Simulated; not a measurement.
# What a change does: single-point calculation on Ni$_{2}$Ge

System: Ni$_{2}$Ge (6 atoms in the cell).
Method of the first run: DFT PBE, scalar-relativistic, plane waves, PAW, no spin polarisation.

The structure derives from a Materials Project entry. Text and figures count atoms from 1; the logs count them from 0 in places.

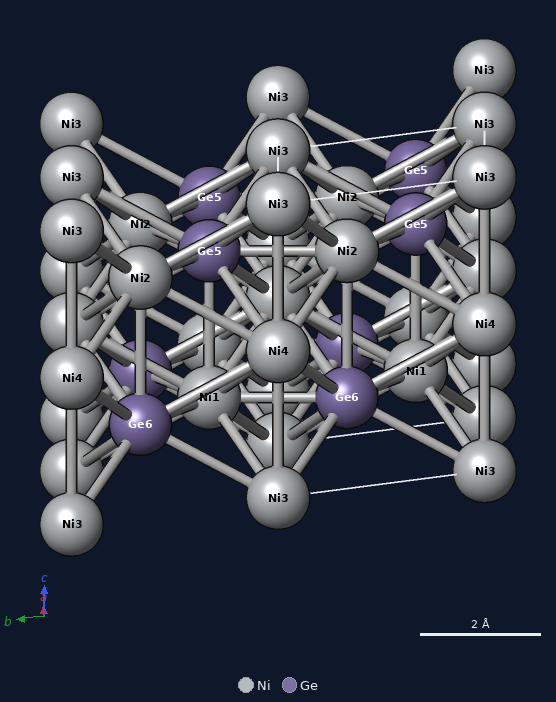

**Figure 1.** The structure (ball-and-stick view of the cell of the calculation, repeated 2 × 2 × 1, seen at an oblique angle; atoms are numbered from 1 in the order of the input). Near neighbours in the crystal (not all of them lie inside the picture): Ni has 5 Ge at 2.30 to 2.51 Å and 6 Ni at 2.62 Å; Ni has 6 Ge at 2.62 Å and 8 Ni at 2.51 to 2.62 Å; Ge has 11 Ni at 2.30 to 2.62 Å.

## The input, the first run
```yaml
crystal:
  lattice:
    - [3.9798102787, 0.0, 0.0]
    - [-1.9899051393, 3.4466168036, 0.0]
    - [0.0, 0.0, 5.02387811]
  atoms:
    - { symbol: Ni, position: [0.66666667, 0.33333333, 0.25] }
    - { symbol: Ni, position: [0.33333333, 0.66666667, 0.75] }
    - { symbol: Ni, position: [0.0, 0.0, 0.0] }
    - { symbol: Ni, position: [0.0, 0.0, 0.5] }
    - { symbol: Ge, position: [0.66666667, 0.33333333, 0.75] }
    - { symbol: Ge, position: [0.33333333, 0.66666667, 0.25] }
basis:
  ecutwfc: 420
  fft_grid_basis: typed
kpoints:
  mp_grid: { grid: [12, 12, 8] }
hamiltonian:
  xc: pbe
scf:
  occupations: { method: gaussian, width: 0.05 }
output:
  forces: true
  stress: true
  eigenvalues: true
  bader: true
  write_density: true
  volumetric_format: npy
  elf: true
```

Command:
```bash
dft run input.yaml --threads 2 --pin off --max-ram 4096MiB --backend cpu --events-out ev --progress --plain --runs-dir out
```

Hardware: 2 threads of Arm Neoverse V2, 24 GiB of memory available, shared host.

## Output, shortened to warnings, some set-up lines, iterations and results (the first run)
```
Basis set: ecut = 420 eV, 1397 PW (Γ), exchange–correlation on 54×54×72 points (8 copies of the dense FFT grid, shifted against one another)
Symmetry: 24 space group operations
k-points: 95 of 1152
Initial density: superposition of atomic densities (neutral atoms: chi_scale 0, normalization atom), corrected by the library's trained network
[...]
SCF iter   1: F=—  HF=-31950.404120 eV  |F-HF|=—  |Δ(HF+E_count)|=         —  Δρ=1.14e-2  dr2=6.30e-2  ethr=1.77e-3  ⟨swp⟩=5.9  Hψ=17970  notcnv=0  defer=105
SCF iter   2: F=—  HF=-31950.401634 eV  |F-HF|=—  |Δ(HF+E_count)|=   2.49e-3  Δρ=4.26e-3  dr2=9.23e-3  ethr=6.30e-5  ⟨swp⟩=2.0  Hψ=9928  notcnv=0  defer=193
SCF iter   3: F=—  HF=-31950.401209 eV  |F-HF|=—  |Δ(HF+E_count)|=   4.25e-4  Δρ=8.62e-4  dr2=4.92e-4  ethr=9.23e-6  ⟨swp⟩=1.6  Hψ=5515  notcnv=0  defer=193
SCF iter   4: F=—  HF=-31950.401205 eV  |F-HF|=—  |Δ(HF+E_count)|=   4.17e-6  Δρ=2.34e-4  dr2=3.07e-5  ethr=4.92e-7  ⟨swp⟩=2.4  Hψ=8972  notcnv=0  defer=193
SCF iter   5: F=—  HF=-31950.401167 eV  |F-HF|=—  |Δ(HF+E_count)|=   3.73e-5  Δρ=1.70e-4  dr2=1.63e-5  ethr=3.07e-8  ⟨swp⟩=2.0  Hψ=8686  notcnv=0  defer=193
SCF iter   6: F=—  HF=-31950.401164 eV  |F-HF|=—  |Δ(HF+E_count)|=   2.81e-6  Δρ=4.12e-5  dr2=8.10e-7  ethr=1.63e-8  ⟨swp⟩=2.0  Hψ=7357  notcnv=0  defer=193
SCF iter   7: F=—  HF=-31950.401164 eV  |F-HF|=—  |Δ(HF+E_count)|=   8.07e-9  Δρ=1.80e-5  dr2=1.80e-7  ethr=1.00e-10  ⟨swp⟩=9.0  Hψ=25443  notcnv=0
SCF iter   8: F=-31950.401164 eV  HF=-31950.401164 eV  |F-HF|=1.66e-8  |Δ(HF+E_count)|=   1.06e-7  Δρ=5.35e-6  dr2=9.57e-9  ethr=1.00e-10  ⟨swp⟩=5.0  Hψ=21538  notcnv=0
SCF 1 converged in 8 iterations: F = -31950.401164 eV  dr2 = 9.57e-9
SCF converged after 8 iterations
Free energy (F): -31950.401164 eV
Harris-Foulkes:  -31950.401164 eV  (|F-HF|=1.66e-8)
Internal energy: -31950.395997 eV  (E = F + TS)
E sigma→0 (E₀):  -31950.398581 eV
Entropy (-TS):   -0.005167 eV (-0.861 meV/atom)
Fermi energy:    18.286791 eV
--- Per-component energies (eV) ---
  E_band       = -1178.345382
  E_kinetic    = 1369.441369
  E_local      = -17792.944929  (includes V_loc(G=0)·N_el)
  E_nonlocal   = 3400.114388
  E_hartree    = 7590.581128
  E_xc         = -494.276375
  E_vxc        = -572.309011  (∫ρ·V_xc dr)
  E_paw        = -10578.992804  (= ΣΔE_a)
  E_vpaw       = -2763.800753  (= ΣTr[D̂ρ^β])
  E_aug_tail   = 0.002203  (compensation charges beyond the density's cutoff)
  E_ewald      = -15444.320977
  E_smearing   = -0.005167  (= −TS)
  E_closure    = 0.000000  (closes the sum)
  Σ components = -31950.401164   (vs F -31950.401164, Δ=0.00e0)
--- Forces (eV/Å), atoms counted from 1 ---
  atom   1  Ni    -0.00000000     0.00000000     0.00000000
  atom   2  Ni     0.00000000    -0.00000000     0.00000000
  atom   3  Ni    -0.00000000    -0.00000000    -0.00000000
  atom   4  Ni    -0.00000000    -0.00000000     0.00000000
  atom   5  Ge    -0.00000000     0.00000000     0.00000000
  atom   6  Ge    -0.00000000    -0.00000000     0.00000000
  max |Σ_I F_I| component: 6.48e-17 eV/Å
--- Stress (GPa, compression-positive) ---
        7.655972       0.000000       0.000000
        0.000000       7.655972       0.000000
        0.000000       0.000000       7.212833
  P = ⅓ Tr σ = 7.5083 GPa (75.083 kbar)
--- Bader charges: 6 sites ---
  site symbol  charge [e]  shift [e]
     0     Ni     -0.2134     0.0032
     1     Ni     -0.2134     0.0032
     2     Ni      0.0066     0.0010
     3     Ni      0.0066     0.0010
     4     Ge      0.2068     0.0042
     5     Ge      0.2068     0.0042
  estimated error of the sums over rays = 7.9e-4 e
```

The input of the second run differs as follows (lines with − go, lines with + come):
```diff
-  xc: pbe
+  xc: lda
-  elf: true
```

Predict how the results change.

The total energies belong to different methods, so their difference says nothing on which is more stable or more accurate. The pressure goes from 7.51 to −7.42 GPa. The functional changes from PBE to LDA. Along LDA, PBEsol, PBE and RPBE the binding weakens and the preferred volume grows, so the same cell is under more pressure with the later ones. The number of SCF iterations is the same.

## Output, shortened to warnings, some set-up lines, iterations and results (the second run)
```
Basis set: ecut = 420 eV, 1397 PW (Γ)
Symmetry: 24 space group operations
k-points: 95 of 1152
Initial density: superposition of atomic densities (neutral atoms: chi_scale 0, normalization atom), corrected by the library's trained network
[...]
SCF iter   1: F=—  HF=-31526.990146 eV  |F-HF|=—  |Δ(HF+E_count)|=         —  Δρ=2.22e-2  dr2=1.72e-1  ethr=1.77e-3  ⟨swp⟩=5.8  Hψ=17935  notcnv=0  defer=111
SCF iter   2: F=—  HF=-31526.965100 eV  |F-HF|=—  |Δ(HF+E_count)|=   2.50e-2  Δρ=6.41e-3  dr2=1.54e-2  ethr=1.72e-4  ⟨swp⟩=2.8  Hψ=11041  notcnv=0  defer=330
SCF iter   3: F=—  HF=-31526.963424 eV  |F-HF|=—  |Δ(HF+E_count)|=   1.68e-3  Δρ=1.95e-3  dr2=1.53e-3  ethr=1.54e-5  ⟨swp⟩=1.2  Hψ=5440  notcnv=0  defer=330
SCF iter   4: F=—  HF=-31526.963160 eV  |F-HF|=—  |Δ(HF+E_count)|=   2.64e-4  Δρ=3.76e-4  dr2=8.49e-5  ethr=1.53e-6  ⟨swp⟩=2.7  Hψ=9006  notcnv=0  defer=330
SCF iter   5: F=—  HF=-31526.963148 eV  |F-HF|=—  |Δ(HF+E_count)|=   1.15e-5  Δρ=2.35e-4  dr2=2.58e-5  ethr=8.49e-8  ⟨swp⟩=2.0  Hψ=7593  notcnv=0  defer=330
SCF iter   6: F=—  HF=-31526.963141 eV  |F-HF|=—  |Δ(HF+E_count)|=   7.40e-6  Δρ=8.30e-5  dr2=3.09e-6  ethr=2.58e-8  ⟨swp⟩=2.0  Hψ=6531  notcnv=0  defer=330
SCF iter   7: F=—  HF=-31526.963140 eV  |F-HF|=—  |Δ(HF+E_count)|=   9.64e-7  Δρ=2.80e-5  dr2=4.80e-7  ethr=3.09e-9  ⟨swp⟩=2.2  Hψ=8395  notcnv=0  defer=330
SCF iter   8: F=-31526.963140 eV  HF=-31526.963140 eV  |F-HF|=3.54e-8  |Δ(HF+E_count)|=   1.07e-7  Δρ=7.88e-6  dr2=3.83e-8  ethr=1.00e-10  ⟨swp⟩=8.3  Hψ=24002  notcnv=0
SCF 1 converged in 8 iterations: F = -31526.963140 eV  dr2 = 3.83e-8
SCF converged after 8 iterations
Free energy (F): -31526.963140 eV
Harris-Foulkes:  -31526.963140 eV  (|F-HF|=3.54e-8)
Internal energy: -31526.957916 eV  (E = F + TS)
E sigma→0 (E₀):  -31526.960528 eV
Entropy (-TS):   -0.005223 eV (-0.871 meV/atom)
Fermi energy:    17.863019 eV
--- Per-component energies (eV) ---
  E_band       = -1205.674202
  E_kinetic    = 1373.238726
  E_local      = -17812.335485  (includes V_loc(G=0)·N_el)
  E_nonlocal   = 3417.864944
  E_hartree    = 7580.820690
  E_xc         = -492.918324
  E_vxc        = -573.916454  (∫ρ·V_xc dr)
  E_paw        = -10154.862546  (= ΣΔE_a)
  E_vpaw       = -2772.184961  (= ΣTr[D̂ρ^β])
  E_aug_tail   = 0.001922  (compensation charges beyond the density's cutoff)
  E_ewald      = -15444.320977
  E_core_change = 5.553134  (= ΣΔE_core)
  E_smearing   = -0.005223  (= −TS)
  E_closure    = 0.000000  (closes the sum)
  Σ components = -31526.963140   (vs F -31526.963140, Δ=0.00e0)
--- Forces (eV/Å), atoms counted from 1 ---
  atom   1  Ni     0.00000000     0.00000000     0.00000000
  atom   2  Ni    -0.00000000    -0.00000000     0.00000000
  atom   3  Ni    -0.00000000     0.00000000     0.00000000
  atom   4  Ni    -0.00000000     0.00000000     0.00000000
  atom   5  Ge    -0.00000000     0.00000000     0.00000000
  atom   6  Ge     0.00000000    -0.00000000     0.00000000
  max |Σ_I F_I| component: 9.25e-18 eV/Å
--- Stress (GPa, compression-positive) ---
       -7.792012      -0.000000       0.000000
        0.000000      -7.792012       0.000000
        0.000000       0.000000      -6.672865
  P = ⅓ Tr σ = -7.4190 GPa (-74.190 kbar)
--- Bader charges: 6 sites ---
  site symbol  charge [e]  shift [e]
     0     Ni     -0.2316     0.0026
     1     Ni     -0.2316     0.0026
     2     Ni     -0.0241     0.0007
     3     Ni     -0.0241     0.0007
     4     Ge      0.2557     0.0033
     5     Ge      0.2557     0.0033
  estimated error of the sums over rays = 7.3e-4 e
```

## The two runs side by side

```csv
quantity,the first run,the second run
outcome,converged,converged
free energy per atom (eV),−5325.0669,−5254.4939
"energy per atom, smearing taken to zero (eV)",−5325.0664,−5254.4934
gap on the mesh (eV),0.00,0.00
pressure (GPa),7.51,−7.42
largest force (eV/Å),0.000,0.000
SCF iterations,8,8
irreducible k-points,95,95
plane waves at Γ,1397,1397
wall time (shared host),37 s,32 s
```

For both runs: The run has no spin polarisation, so a magnetic state may lie lower. For the first run: The cell is under a pressure of 7.5 GPa at this level, so it is not at its volume of zero pressure. For the second run: The cell is under a tension of 7.4 GPa at this level, so it is not at its volume of zero pressure.
